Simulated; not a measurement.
## Band-structure calculation of LiNbO2

The run: band-structure calculation of LiNbO2 (P6₃/mmc, 8 atoms in the cell). Method and program: DFT, PBE, plane waves, PAW, no spin polarisation.

The structure derives from a Materials Project entry. The geometry comes from this level: r2SCAN. Figures and captions count atoms from 1; the log counts them from 0 in places.

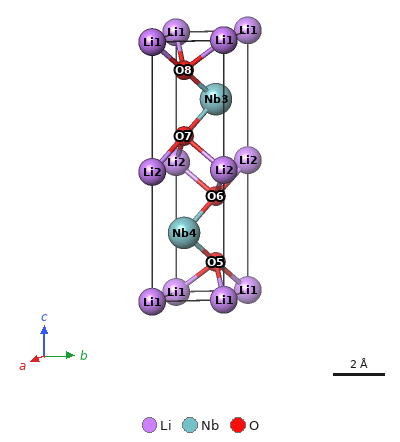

Fig. 1: The structure as given in the input (ball-and-stick view of the cell of the calculation, seen slightly off an axis; atoms are numbered from 1 in the order of the input). An atom can appear more than once, as a periodic image.

## Summary

```json
{"quantity": "outcome", "value": "converged"}
{"quantity": "space group (tolerance 0.01 Å)", "value": "P6₃/mmc (194)"}
{"quantity": "electrons treated", "value": "56"}
{"quantity": "free energy", "value": "−11792.9150 eV"}
{"quantity": "Fermi energy", "value": "14.364 eV"}
{"quantity": "gap on the k-point mesh", "value": "1.66 eV"}
{"quantity": "pressure", "value": "3.94 GPa"}
{"quantity": "largest force (length of the vector)", "value": "0.133 eV/Å"}
{"quantity": "hardware", "value": "4 threads of Arm Neoverse V2, 24 GiB of memory available, shared host"}
{"quantity": "wall time", "value": "4 s (CPU time 15 s)"}
{"quantity": "peak memory", "value": "0.47 GiB"}
```

## Input file
```yaml
crystal:
  lattice:
    - [2.9032350221, 0.0, 0.0]
    - [-1.4516175111, 2.5142752823, 0.0]
    - [0.0, 0.0, 10.4352469409]
  atoms:
    - { symbol: Li, position: [0.0, 0.0, 0.0] }
    - { symbol: Li, position: [0.0, 0.0, 0.5] }
    - { symbol: Nb, position: [0.3333333333, 0.6666666667, 0.75] }
    - { symbol: Nb, position: [0.6666666667, 0.3333333333, 0.25] }
    - { symbol: O, position: [0.3333333333, 0.6666666667, 0.1231797363] }
    - { symbol: O, position: [0.3333333333, 0.6666666667, 0.3768202637] }
    - { symbol: O, position: [0.6666666667, 0.3333333333, 0.6231797363] }
    - { symbol: O, position: [0.6666666667, 0.3333333333, 0.8768202637] }
kpoints:
  mp_grid: { grid: [12, 12, 4] }
  band_path:
    path:
      - [[0.0, 0.0, 0.0], [0.5, -5.787074054662e-18, 0.0], [0.3333333333333, 0.3333333333333, 0.0], [0.0, 0.0, 0.0], [0.0, 0.0, 0.5], [0.5, -5.787074054662e-18, 0.5], [0.3333333333333, 0.3333333333333, 0.5], [0.0, 0.0, 0.5]]
      - [[0.5, -5.787074054662e-18, 0.5], [0.5, -5.787074054662e-18, 0.0]]
      - [[0.3333333333333, 0.3333333333333, 0.5], [0.3333333333333, 0.3333333333333, 0.0]]
    npoints: 10
hamiltonian:
  xc: pbe
scf:
  occupations: { method: fermi_dirac, width: 0.02 }
  n_extra_bands: 6
output:
  forces: true
  stress: true
  eigenvalues: true
  write_density: true
  write_potential: true
  elf: true
  volumetric_format: npy
```

Command:
```bash
dft run input.yaml --threads 4 --pin off --max-ram 6451MiB --backend cpu --events-out ev --progress --plain --runs-dir out
```

## The program's output
```
scf.n_extra_bands = 6 over 28 filled bands (N_el = 56.0): the run solves 34 bands
Engine: dft, aarch64-unknown-linux-gnu
Pseudopotentials: kind: paw
Pseudopotential: Li, paw, valence charge 3, recommended cutoff 420 eV (normal), Li.paw
Pseudopotential: Nb, paw, valence charge 13, recommended cutoff 420 eV (normal), Nb.paw
Pseudopotential: O, paw, valence charge 6, recommended cutoff 420 eV (normal), O.paw
Functional definition: PBE
  parameter kappa = 0.804
  parameter beta = 0.06672455060314922
  exchange = pbe_x(kappa = kappa, mu = beta*pi^2/3)
  correlation = pbe_c(beta = beta)
Crystal: 8 atoms, lattice volume = 76.172 Å³
Basis set: ecut = 420 eV, 1463 PW (Γ), exchange–correlation on 40×40×144 points (8 copies of the dense FFT grid, shifted against one another)
Bands: 34, of which v1, the nominal top of the filled ones, is band 28 counted from 1 (27 counted from 0)
Symmetry: 24 space group operations
Space group: P63/mmc (ITA 194), of the structure as read, at distance tolerance 4.2e-5 Å
k-points: 57 of 576
Non-local potential: Li, projectors of the file, l = 0: 3, l = 1: 2, l = 2: 1
Non-local potential: Nb, projectors of the file, l = 0: 3, l = 1: 2, l = 2: 2, l = 3: 1
Non-local potential: O, projectors of the file, l = 0: 2, l = 1: 2, l = 2: 1
PAW form: soft (Blöchl's): semilocal exchange-correlation on the pseudo side does not see the compensation charge
PAW one-centre angular grid: Li, 110 points (default); XC on 64 Gauss nodes
PAW one-centre angular grid: Nb, 590 points (default); XC on 64 Gauss nodes
PAW one-centre angular grid: O, 110 points (default); XC on 64 Gauss nodes
Initial density: superposition of atomic densities (neutral atoms: chi_scale 0, normalization atom), corrected by the library's trained network
Initial wavefunctions: pseudopotential atomic-orbital guess
Functional: x = pbe(κ = 0.804, μ = 0.2195149727645171), c = pbe(β = 0.06672455060314922)
SCF iter   1: F=—  HF=-11792.915597 eV  |F-HF|=—  |Δ(HF+E_count)|=         —  Δρ=9.44e-3  dr2=3.58e-2  ethr=1.77e-3  ⟨swp⟩=6.3  Hψ=8387  notcnv=0
preconditioner: auto → Resta (q_TF=auto, 2.592 Å⁻¹)  ε∞=6.2  [insulator: Δε(μ)=1.695 eV  Ē_g=11.198 eV  σ=0.020 eV  W_gap=1.00  n_scr=26 (ndim 8)  ℏωp=25.5 eV  f_vac=0.000  D(μ)=0.00/eV (n_scr^D=0)  ε∞_Penn≈6.2]
SCF iter   2: F=—  HF=-11792.913441 eV  |F-HF|=—  |Δ(HF+E_count)|=   2.16e-3  Δρ=4.71e-3  dr2=6.80e-3  ethr=6.39e-5  ⟨swp⟩=2.5  Hψ=3227  notcnv=0  defer=107
SCF iter   3: F=—  HF=-11792.914796 eV  |F-HF|=—  |Δ(HF+E_count)|=   1.36e-3  Δρ=1.86e-3  dr2=1.59e-3  ethr=1.21e-5  ⟨swp⟩=2.1  Hψ=2904  notcnv=0  defer=107
SCF iter   4: F=—  HF=-11792.915118 eV  |F-HF|=—  |Δ(HF+E_count)|=   3.22e-4  Δρ=3.76e-4  dr2=6.20e-5  ethr=2.85e-6  ⟨swp⟩=2.1  Hψ=2563  notcnv=0  defer=107
SCF iter   5: F=—  HF=-11792.914988 eV  |F-HF|=—  |Δ(HF+E_count)|=   1.29e-4  Δρ=6.31e-5  dr2=2.20e-6  ethr=1.11e-7  ⟨swp⟩=2.0  Hψ=2750  notcnv=0  defer=107
SCF iter   6: F=-11792.914990 eV  HF=-11792.914990 eV  |F-HF|=2.15e-8  |Δ(HF+E_count)|=   1.54e-6  Δρ=1.17e-5  dr2=8.57e-8  ethr=1.79e-10  ⟨swp⟩=10.0  Hψ=13451  notcnv=0
SCF 1 converged in 6 iterations: F = -11792.914990 eV  dr2 = 8.57e-8
  greatest PAW one-centre occupation: 1.000 electrons in one spin orbital (limit 2), on the Li atom at site 1 (counted from 0), in its partial waves of l = 0
NSCF: frozen V_eff on 93 k-points
SCF converged after 6 iterations
Free energy (F): -11792.914990 eV
Harris-Foulkes:  -11792.914990 eV  (|F-HF|=2.15e-8)
Internal energy: -11792.914990 eV  (E = F + TS)
E sigma→0 (E₀):  -11792.914990 eV
Fermi energy:    14.364255 eV
--- Per-component energies (eV) ---
  E_band       = -325.907910
  E_kinetic    = 1544.284238
  E_local      = -3237.179176  (includes V_loc(G=0)·N_el)
  E_nonlocal   = 361.147325
  E_hartree    = 1112.577520
  E_xc         = -673.155661
  E_vxc        = -837.652089  (∫ρ·V_xc dr)
  E_paw        = -6820.097942  (= ΣΔE_a)
  E_vpaw       = -381.668037  (= ΣTr[D̂ρ^β])
  E_aug_tail   = 0.009897  (compensation charges beyond the density's cutoff)
  E_ewald      = -4080.501191
  E_smearing   = -0.000000  (= −TS)
  E_closure    = -0.000000  (closes the sum)
  Σ components = -11792.914990   (vs F -11792.914990, Δ=0.00e0)
--- Forces (eV/Å), atoms counted from 1 ---
  atom   1  Li     0.00000000     0.00000000     0.00000000
  atom   2  Li    -0.00000000     0.00000000     0.00000000
  atom   3  Nb    -0.00000000    -0.00000000     0.00000000
  atom   4  Nb     0.00000000     0.00000000     0.00000000
  atom   5  O      0.00000000     0.00000000    -0.13327843
  atom   6  O      0.00000000     0.00000000     0.13327843
  atom   7  O     -0.00000000    -0.00000000    -0.13327843
  atom   8  O     -0.00000000    -0.00000000     0.13327843
  max |Σ_I F_I| component: 6.48e-17 eV/Å
--- Stress (GPa, compression-positive) ---
        3.980811      -0.000000       0.000000
        0.000000       3.980811       0.000000
        0.000000       0.000000       3.851918
  P = ⅓ Tr σ = 3.9378 GPa (39.378 kbar)
--- Band table (eV; the first three rows and the last of 57) ---
  k-point 0: bands = ["-42.2470", "-42.2469", "-32.3176", "-32.3173", "-18.6426", "-18.6415", "-17.6951", "-17.6951", "-17.6951", "-17.6951", "-6.9097", "-6.7218", "-5.7093", "-5.4693", "5.5369", "6.4757", "8.3035", "8.4395", "8.4395", "8.4799", "8.4799", "9.1426", "9.1426", "9.2253", "9.2253", "9.9029", "13.1207", "13.5518", "15.2117", "15.2117", "15.2960", "15.2960", "16.5474", "16.5474"]
  k-point 1: bands = ["-42.2470", "-42.2470", "-32.3176", "-32.3173", "-18.6425", "-18.6417", "-17.6951", "-17.6951", "-17.6951", "-17.6951", "-6.8861", "-6.7543", "-5.6693", "-5.5007", "5.6356", "6.2721", "8.4448", "8.4448", "8.4733", "8.4733", "8.5864", "9.1549", "9.1549", "9.2136", "9.2136", "9.6834", "13.2097", "13.5086", "15.2241", "15.2241", "15.2837", "15.2837", "16.5610", "16.5610"]
  k-point 2: bands = ["-42.2470", "-42.2470", "-32.3174", "-32.3174", "-18.6421", "-18.6421", "-17.6951", "-17.6951", "-17.6951", "-17.6951", "-6.8245", "-6.8245", "-5.5808", "-5.5808", "5.9103", "5.9103", "8.4586", "8.4586", "8.4586", "8.4586", "9.1594", "9.1594", "9.1848", "9.1848", "9.1848", "9.1848", "13.3810", "13.3810", "15.2539", "15.2539", "15.2539", "15.2539", "16.5941", "16.5941"]
  k-point 56: bands = ["-42.0273", "-42.0273", "-32.2875", "-32.2875", "-18.7863", "-18.7863", "-18.5431", "-18.5431", "-18.2014", "-18.2014", "-5.9881", "-5.9881", "-5.4956", "-5.4956", "5.9453", "5.9453", "7.0541", "7.0541", "7.3370", "7.3370", "7.8137", "7.8137", "8.7251", "8.7251", "8.7499", "8.7499", "12.9707", "12.9707", "15.6917", "15.6917", "17.5614", "17.5614", "17.7547", "17.7547"]
```

## File v_z.tsv
```
# z_ang	v_es[eV]	v_tot[eV]
# format = dft-planar-average/11
# xc	pbe
# density_cutoff_ev	1680
# datasets	Li=:simpson_from_first_knot:soft	Nb=:simpson_from_first_knot:soft	O=:simpson_from_first_knot:soft
# lattice	2.903235022	0.000000000	0.000000000
# lattice	-1.451617511	2.514275282	0.000000000
# lattice	0.000000000	0.000000000	10.435246941
# sites	8
# site	3	0.000000000	0.000000000	0.000000000
# site	3	0.000000000	0.000000000	5.217623470
# site	41	-0.000000000	1.676183522	7.826435206
# site	41	1.451617511	0.838091761	2.608811735
# site	8	-0.000000000	1.676183522	1.285410966
# site	8	-0.000000000	1.676183522	3.932212504
# site	8	1.451617511	0.838091761	6.503034437
# site	8	1.451617511	0.838091761	9.149835974
0.000000	8.867014e0	1.400960e0
0.144934	9.254193e0	1.685748e0
0.289868	1.023788e1	2.445467e0
0.434802	1.147448e1	3.412057e0
0.579736	1.240807e1	3.761761e0
0.724670	1.177090e1	2.180151e0
0.869604	9.991407e0	-6.896750e-1
1.014538	8.143255e0	-3.442864e0
1.159472	6.534850e0	-5.670328e0
1.304406	5.542959e0	-7.018193e0
1.449340	5.207367e0	-7.455628e0
1.594274	5.170197e0	-7.489086e0
1.739208	4.637939e0	-8.040241e0
1.884142	3.202919e0	-9.671230e0
2.029076	1.876987e-1	-1.313203e1
2.174010	-3.923524e0	-1.791587e1
2.318944	-7.492559e0	-2.214234e1
2.463878	-9.914234e0	-2.503009e1
2.608812	-1.075010e1	-2.603375e1
2.753746	-9.914234e0	-2.503009e1
2.898680	-7.492559e0	-2.214234e1
3.043614	-3.923524e0	-1.791587e1
3.188548	1.876987e-1	-1.313203e1
3.333482	3.202919e0	-9.671230e0
3.478416	4.637939e0	-8.040241e0
3.623350	5.170197e0	-7.489086e0
3.768284	5.207367e0	-7.455628e0
3.913218	5.542959e0	-7.018193e0
4.058152	6.534850e0	-5.670328e0
4.203086	8.143255e0	-3.442864e0
4.348020	9.991407e0	-6.896750e-1
4.492954	1.177090e1	2.180151e0
4.637888	1.240807e1	3.761761e0
4.782822	1.147448e1	3.412057e0
4.927755	1.023788e1	2.445467e0
5.072689	9.254193e0	1.685748e0
5.217623	8.867014e0	1.400960e0
5.362557	9.254193e0	1.685748e0
5.507491	1.023788e1	2.445467e0
5.652425	1.147448e1	3.412057e0
5.797359	1.240807e1	3.761761e0
5.942293	1.177090e1	2.180151e0
6.087227	9.991407e0	-6.896750e-1
6.232161	8.143255e0	-3.442864e0
6.377095	6.534850e0	-5.670328e0
6.522029	5.542959e0	-7.018193e0
6.666963	5.207367e0	-7.455628e0
6.811897	5.170197e0	-7.489086e0
6.956831	4.637939e0	-8.040241e0
7.101765	3.202919e0	-9.671230e0
7.246699	1.876987e-1	-1.313203e1
7.391633	-3.923524e0	-1.791587e1
7.536567	-7.492559e0	-2.214234e1
7.681501	-9.914234e0	-2.503009e1
7.826435	-1.075010e1	-2.603375e1
7.971369	-9.914234e0	-2.503009e1
8.116303	-7.492559e0	-2.214234e1
8.261237	-3.923524e0	-1.791587e1
8.406171	1.876987e-1	-1.313203e1
8.551105	3.202919e0	-9.671230e0
8.696039	4.637939e0	-8.040241e0
8.840973	5.170197e0	-7.489086e0
8.985907	5.207367e0	-7.455628e0
9.130841	5.542959e0	-7.018193e0
9.275775	6.534850e0	-5.670328e0
9.420709	8.143255e0	-3.442864e0
9.565643	9.991407e0	-6.896750e-1
9.710577	1.177090e1	2.180151e0
9.855511	1.240807e1	3.761761e0
10.000445	1.147448e1	3.412057e0
10.145379	1.023788e1	2.445467e0
10.290313	9.254193e0	1.685748e0
```

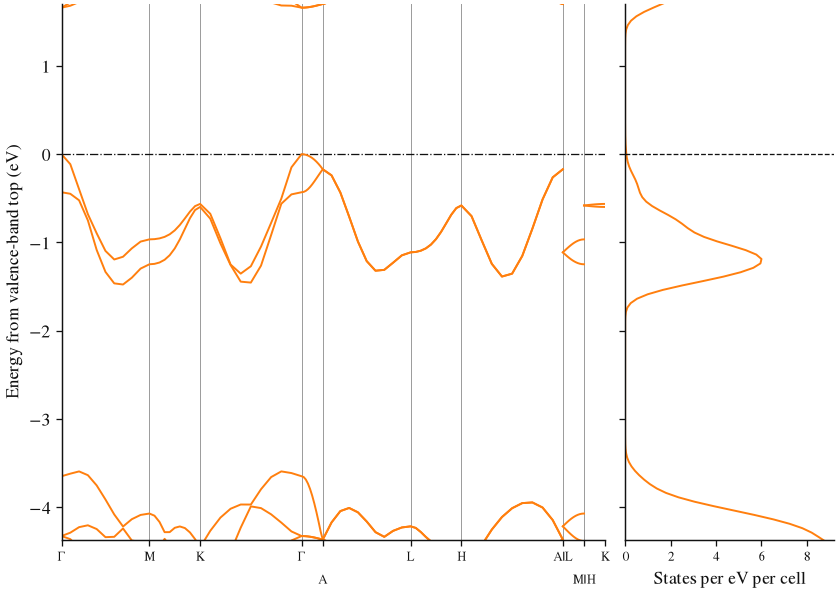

Fig. 2: Band structure along Γ–M–K–Γ–A–L–H–A|L–M|H–K and density of states (the curve is built from the levels of the k mesh with Gaussians 0.3 eV wide, which also blur the band edges), with energies from the valence-band top. There is a gap of 1.66 eV on this path, direct, at Γ.

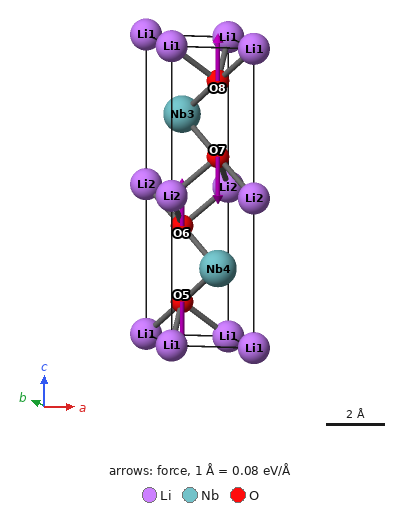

Fig. 3: Forces on the atoms as pink arrows (ball-and-stick view of the cell of the calculation, seen slightly off an axis; atoms are numbered from 1 in the order of the input). The largest act on all 4 O atoms (0.13 eV/Å). The geometry is not a stationary point of this energy.

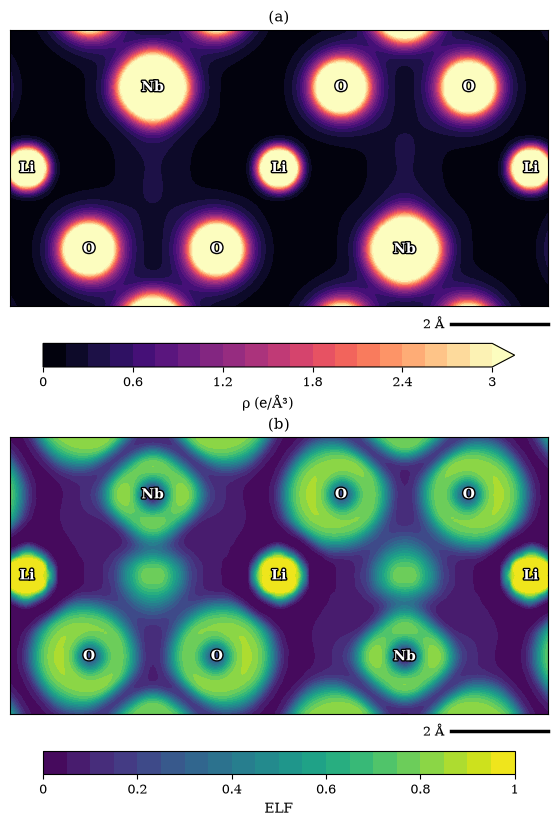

Fig. 4: (a) valence pseudo-density; (b) electron localisation function on the (110) plane of the conventional cell. The section cuts through Li, Nb and O sites. Li–O (2.11 Å): the density is about 0.25 e/Å³ at the midpoint; the ELF is about 0.45 at the midpoint. Away from the nuclei the density in this plane falls to 0.05 e/Å³ at its lowest. The strong features right at Li and Nb lie inside the PAW spheres (semicore, d or f shells) and say nothing about bonding. The plotted fields are those of the smooth pseudo-waves, so they aren't physical inside the PAW spheres.
